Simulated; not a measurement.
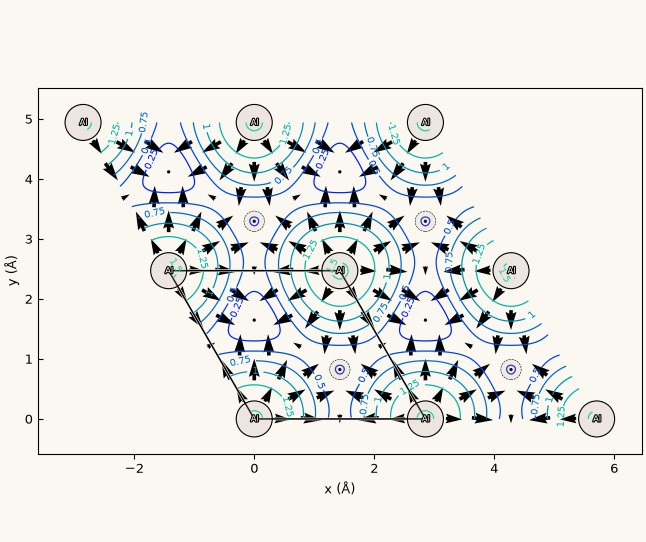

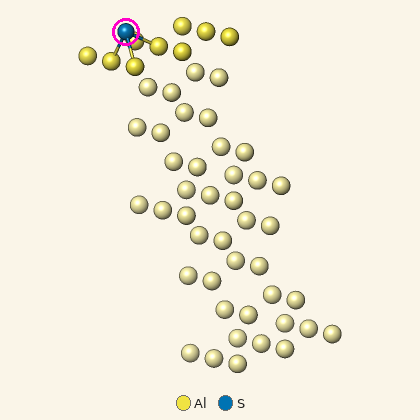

Energy landscape of S on an Al(001) slab cut from the P6_3/mmc phase, its upper half relaxed before the scan (36 atoms of substrate and one adsorbate in a 2 × 2 cell). 
- S is moved over the surface cell; relaxed at each place: the height of the adsorbate's atoms; substrate rigid; the origin of the map has the adsorbate above Al33.
- Places are given modulo a cell vector. The map is drawn in real space over the plane of the surface.
- Grid: 6 × 6 points; 10 points were computed and 26 follow by symmetry.
- Places are given in fractions of the 1 × 1 surface cell.
- All energies are given in eV relative to the lowest grid point.
- These are results of an electronic-structure code, DFT PBE, scalar-relativistic, plane waves, PAW, not measurements. Settings: cutoff 420 eV, k-mesh 6×6×1, gaussian smearing 0.1 eV, no spin polarisation.

Drawn: contour lines labelled in eV, arrows along the force (downhill), their lengths compressed, labelled circles for the atoms of the top layer and small ones for the second layer, the outline of one cell of the 2 × 2 shown. Between grid points the surface is interpolated. The second picture is the structure at the lowest point; rings mark the moved atoms.

Summarise what can be read from the map.

Answer. The lowest grid point is at a threefold hollow over a third-layer Al atom, (2/6, 4/6) of the cell vectors. A higher local minimum lies near a threefold hollow over a second-layer Al atom, (4/6, 2/6) of the cell vectors (0.24 eV above the lowest at that grid point). The highest grid point, the top site over a surface Al atom, (0/6, 0/6) of the cell vectors, lies 1.52 eV above the lowest. On the interpolated surface the easiest way out of the lowest well to the well at a threefold hollow over a second-layer Al atom, (4/6, 2/6) of the cell vectors passes a barrier of about 0.42 eV. At the lowest point the adsorbate has 3 Al at 2.34 Å as nearest neighbours, at the highest 1 Al at 2.14 Å. Its relaxed height above the top atom is 1.67 Å at the lowest and 2.14 Å at the highest point.

Grid values (eV):

```tsv
second ↓, first →	0/6	1/6	2/6	3/6	4/6	5/6
5/6	1.34	0.96	0.35	0.35	0.96	1.34
4/6	0.83	0.35	0.00	0.35	0.83	1.02
3/6	0.41	0.35	0.35	0.41	0.50	0.50
2/6	0.83	0.96	0.83	0.50	0.24	0.50
1/6	1.34	1.34	1.02	0.50	0.50	1.02
0/6	1.52	1.34	0.83	0.41	0.83	1.34
```

The input of one point:

```yaml
crystal:
  lattice:
    - [5.7070863106, 0.0, 0.0]
    - [-2.8535431553, 4.9424817266, 0.0]
    - [0.0, 0.0, 34.2605581542]
  atoms:
    - { symbol: Al, position: [0.1666666667, 0.3333333333, 0.1167523302] }
    - { symbol: Al, position: [0.1666666667, 0.8333333333, 0.1167523302] }
    - { symbol: Al, position: [0.6666666667, 0.3333333333, 0.1167523302] }
    - { symbol: Al, position: [0.6666666667, 0.8333333333, 0.1167523302] }
    - { symbol: Al, position: [0.0, 0.0, 0.1852090271] }
    - { symbol: Al, position: [0.0, 0.5, 0.1852090271] }
    - { symbol: Al, position: [0.5, 0.0, 0.1852090271] }
    - { symbol: Al, position: [0.5, 0.5, 0.1852090271] }
    - { symbol: Al, position: [0.3333333333, 0.1666666667, 0.253665724] }
    - { symbol: Al, position: [0.3333333333, 0.6666666667, 0.253665724] }
    - { symbol: Al, position: [0.8333333333, 0.1666666667, 0.253665724] }
    - { symbol: Al, position: [0.8333333333, 0.6666666667, 0.253665724] }
    - { symbol: Al, position: [0.0, 0.0, 0.3221224208] }
    - { symbol: Al, position: [0.0, 0.5, 0.3221224208] }
    - { symbol: Al, position: [0.5, 0.0, 0.3221224208] }
    - { symbol: Al, position: [0.5, 0.5, 0.3221224208] }
    - { symbol: Al, position: [0.1666666667, 0.3333333333, 0.3899858402] }
    - { symbol: Al, position: [0.1666666667, 0.8333333333, 0.3899858402] }
    - { symbol: Al, position: [0.6666666667, 0.3333333333, 0.3899858402] }
    - { symbol: Al, position: [0.6666666667, 0.8333333333, 0.3899858402] }
    - { symbol: Al, position: [0.0, 0.0, 0.457816855] }
    - { symbol: Al, position: [0.0, 0.5, 0.457816855] }
    - { symbol: Al, position: [0.5, 0.0, 0.457816855] }
    - { symbol: Al, position: [0.5, 0.5, 0.457816855] }
    - { symbol: Al, position: [0.3333333333, 0.1666666667, 0.5268325028] }
    - { symbol: Al, position: [0.3333333333, 0.6666666667, 0.5268325028] }
    - { symbol: Al, position: [0.8333333333, 0.1666666667, 0.5268325028] }
    - { symbol: Al, position: [0.8333333333, 0.6666666667, 0.5268325028] }
    - { symbol: Al, position: [0.0, 0.0, 0.5950901717] }
    - { symbol: Al, position: [0.0, 0.5, 0.5950901717] }
    - { symbol: Al, position: [0.5, 0.0, 0.5950901717] }
    - { symbol: Al, position: [0.5, 0.5, 0.5950901717] }
    - { symbol: Al, position: [0.1666666667, 0.3333333333, 0.6643370505] }
    - { symbol: Al, position: [0.1666666667, 0.8333333333, 0.6643370505] }
    - { symbol: Al, position: [0.6666666667, 0.3333333333, 0.6643370505] }
    - { symbol: Al, position: [0.6666666667, 0.8333333333, 0.6643370505] }
    - { symbol: S, position: [0.3333333333, 0.6666666667, 0.7058579066] }
basis:
  ecutwfc: 420
kpoints:
  mp_grid: { grid: [6, 6, 1] }
hamiltonian:
  xc: pbe
  pseudopotentials: { kind: paw, paw: { folder: soft_1 } }
scf:
  occupations: { method: gaussian, width: 0.1 }
output:
  forces: true
  eigenvalues: true
relax:
  adjacent_minimum: "off"
  f_tol: 0.025
  max_steps: 16
  constraints:
    - { sites: [0, 1, 2, 3, 4, 5, 6, 7, 8, 9, 10, 11, 12, 13, 14, 15, 16, 17, 18, 19, 20, 21, 22, 23, 24, 25, 26, 27, 28, 29, 30, 31, 32, 33, 34, 35] }
    - { sites: [36], fix: xy }
efield:
  axis: 3
  dipole_correction: true
  ramp_width: 0.04
```

The whole map (10 points run) took 5.8 min on 4 threads of AMD EPYC 9R45 96-Core Processor (Zen 5) (shared host).
